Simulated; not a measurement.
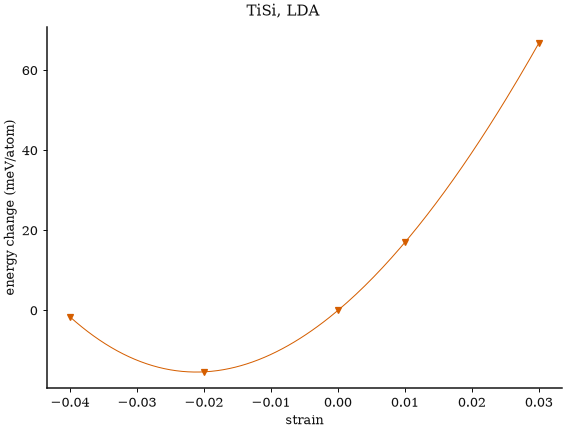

Method: homogeneous strain of a crystal along one Voigt pattern with engineering shear, fractional coordinates fixed, by plane-wave density functional theory with PAW datasets, free energies less that of the undisturbed cell; scalar-relativistic. Level: LDA, no spin polarisation.

- wave cutoff: 420 eV
- k mesh: 12×18×18
- occupations: Gaussian
- smearing width: 0.15 eV
- k shift: (0, 0, 0) (mesh steps)
- start: as given
- strain pattern: (1, 1, 0, 0, 0, 0) (xx yy zz yz xz xy with engineering shear)

Structure:
```yaml
crystal:
  lattice:
    - [3.79895, 0.00000, 0.00000]
    - [0.00000, 1.80670, 2.13948]
    - [0.00000, -1.80670, 2.13948]
  atoms:
    - { symbol: Ti, position: [0.00000, 0.04484, 0.04484] }
    - { symbol: Si, position: [0.50000, 0.55666, 0.55666] }
```

Figure. Energy change against strain for TiSi, space group Amm2 (No. 38).

The energy falls towards negative values, so the start isn't a stationary minimum along this path. The energy change is −1.60 meV/atom at strain −0.04 and 66.79 meV/atom at 0.03; the lowest computed point is at strain −0.02 (−15.35 meV/atom).

Keep in mind: reference crystal is not relaxed.

Timing: 5 of the runs behind this (LDA single point; inputs of 2 atoms) needed 35 to 39 s of wall time each (median 37 s), on one thread (processor not recorded). Launch command: `dft run input.yaml --threads 1 --pin off --max-ram 1228MiB --backend cpu --events-out ev --progress --plain --runs-dir out`. The program was a development build.
